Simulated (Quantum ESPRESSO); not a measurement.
## HgS: 7 runs along one coordinate

System: HgS (2 atoms in the cell).
Method: Kohn-Sham DFT of a periodic cell, LDA, GBRV 1.5 LDA, no spin polarisation (Quantum ESPRESSO 7.5).

The 7 runs differ only in the geometry, by an even scaling of the cell at fixed fractional positions. The structure derives from a Materials Project entry.

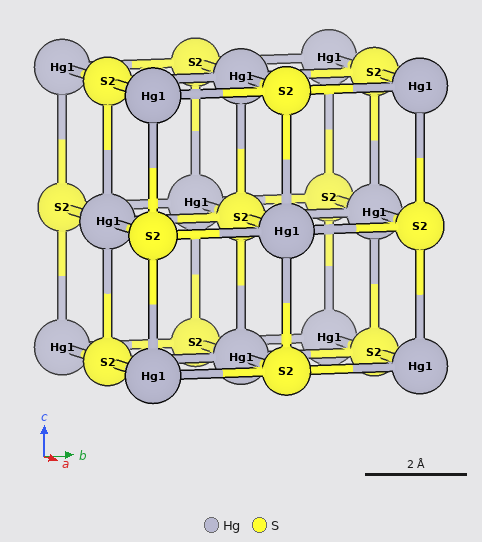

Figure 1. The structure of run 4 (ball-and-stick view of the cell 4 times as large as that of the calculation, set on its symmetry axes, seen slightly off an axis; atoms are numbered from 1 in the order of the input).

### Input of run 4
```
&CONTROL
  calculation = 'scf'
  prefix = 'pwscf'
  outdir = './tmp'
  pseudo_dir = './pseudo'
  tprnfor = .true.
  tstress = .true.
  disk_io = 'nowf'
/
&SYSTEM
  ibrav = 0
  nat = 2
  ntyp = 2
  ecutwfc = 45
  ecutrho = 360
  nbnd = 15
  occupations = 'smearing'
  smearing = 'fd'
  degauss = 0.00367493
/
&ELECTRONS
  conv_thr = 4d-10
  electron_maxstep = 120
  mixing_beta = 0.5
/
ATOMIC_SPECIES
Hg   200.5920 hg_lda_v1.uspp.F.UPF
S     32.0600 s_lda_v1.4.uspp.F.UPF
CELL_PARAMETERS angstrom
   0.0000000000    2.7907650000    2.7907650000
   2.7907650000    0.0000000000    2.7907650000
   2.7907650000    2.7907650000    0.0000000000
ATOMIC_POSITIONS crystal
Hg     0.0000000000    0.0000000000    0.0000000000
S      0.5000000000    0.5000000000    0.5000000000
K_POINTS automatic
8 8 8 0 0 0
```

Command:
```bash
OMP_NUM_THREADS=1 mpirun -n 2 pw.x -nk 2 -in pw.in > pw.out
```

Lattice vectors (Å) and fractional positions of run 4:
```
   0.000000    2.790765    2.790765
   2.790765    0.000000    2.790765
   2.790765    2.790765    0.000000
Hg  0.000000  0.000000  0.000000
S   0.500000  0.500000  0.500000
```

Run 2 differs from it as follows:
```diff
-   0.0000000000    2.7907650000    2.7907650000
-   2.7907650000    0.0000000000    2.7907650000
-   2.7907650000    2.7907650000    0.0000000000
+   0.0000000000    2.7530473358    2.7530473358
+   2.7530473358    0.0000000000    2.7530473358
+   2.7530473358    2.7530473358    0.0000000000
```

### Results, with one run withheld

| run | volume per atom (Å³) | free energy per atom, from the lowest run given (meV) | pressure (GPa) |
| --- | --- | --- | --- |
| 1 | 20.431 | 0.00 | −2.95 |
| 2 | 20.866 | ? | ? |
| 3 | 21.301 | 23.94 | −5.80 |
| 4 | 21.736 | 41.24 | −6.96 |
| 5 | 22.170 | 61.42 | −7.96 |
| 6 | 22.605 | 84.20 | −8.83 |
| 7 | 23.040 | 109.14 | −9.59 |

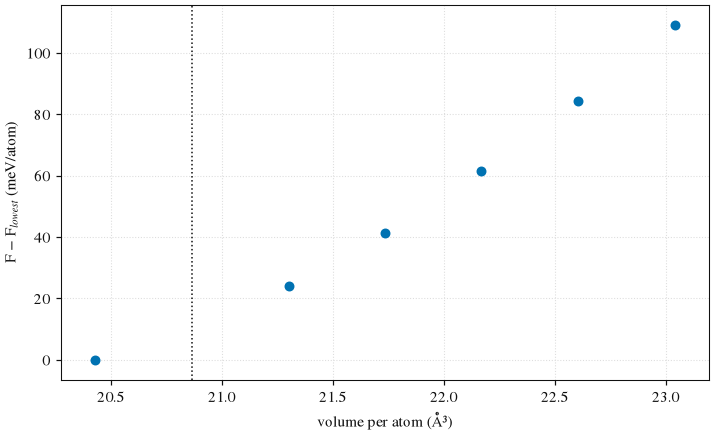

Figure 2. Free energy per atom of the runs given; the dotted line marks run 2.

What should run 2 give?

A cubic polynomial in V^(−2/3) (the Birch–Murnaghan form), fitted to the 6 runs given, misses them by at most 0.01 meV per atom. With x = V^(−2/3) − 0.12794 Å⁻², it reads F = 46.366 − 11547 x + 6.0134e+05 x² + 3.3405e+06 x³ (meV per atom). At run 2 it gives 10.02 meV per atom, and the run itself gives 10.01. The slope of the fit gives a pressure −dF/dV of −4.44 GPa there, and the run prints −4.47 GPa. The fit has no minimum inside this range.

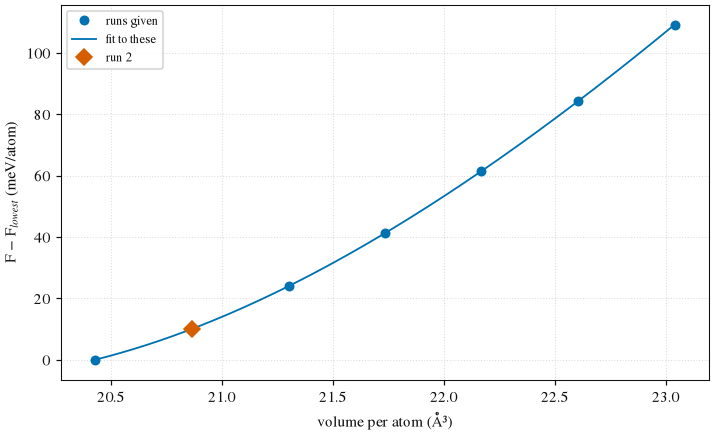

Figure 3. The fit and the withheld run.

### Some lines of the output (run 2)
```
[...]
     unit-cell volume          =     281.6227 (a.u.)^3
     number of k points=    29  Fermi-Dirac smearing, width (Ry)=  0.0037
     total energy              =    -131.58338323 Ry
     total energy              =    -131.60825247 Ry
     total energy              =    -131.61277574 Ry
     total energy              =    -131.61287802 Ry
     total energy              =    -131.61289724 Ry
     total energy              =    -131.61289917 Ry
     total energy              =    -131.61289920 Ry
     the Fermi energy is     8.7931 ev
!    total energy              =    -131.61289920 Ry
     The total energy is F=E-TS. E is the sum of the following terms:
     Computing stress (Cartesian axis) and pressure
          total   stress  (Ry/bohr**3)                   (kbar)     P=      -44.69
```

Notes: Spin–orbit coupling is left out, which matters for Hg.

Run times: 7 timed runs behind this (LDA single point; inputs of 2 atoms) took 12 to 16 s of wall time each (median 15 s), on 2 MPI ranks of Intel Xeon Platinum 8259CL (Skylake/Cascade Lake). The hosts were shared, so the times are rough.
